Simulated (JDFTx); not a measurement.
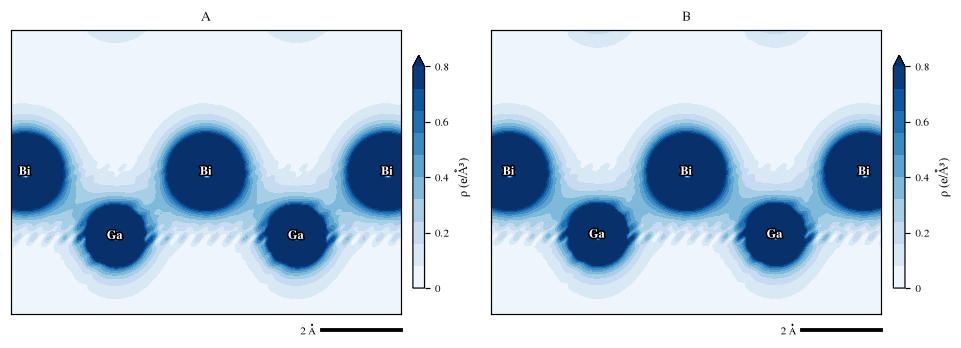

GaBi. The valence electron density of two cells that differ in size, on the (011̄) plane of each (indices in the axes of the calculation cell), at one length scale and on one colour scale: A has 34.2 Å³ an atom and B 32.2.

Method: Kohn-Sham DFT of a periodic cell, PBE, PseudoDojo-SR-PBE-0.5-standard + PseudoDojo-SR-PBE-0.4.1-standard in JDFTx 1.7.0 (patched build).

In a pseudopotential calculation such maps are meaningful between the atoms, not at the nuclei.

**What does the compression do to the bonding and the properties?**

From the larger cell to the smaller, the shortest Ga–Bi contact goes from 2.81 to 2.76 Å, and the density at its midpoint from 0.33 to 0.36 e/Å³; the pressure goes from −0.5 to 1.7 GPa.

Wall-clock times with 2 atoms in the input: PBE equation of state, 3.8 min; PBE single point, 4.1 min. They ran on one thread of Arm Neoverse N1. Each time covers all that its run computed. The hosts were shared with other jobs.
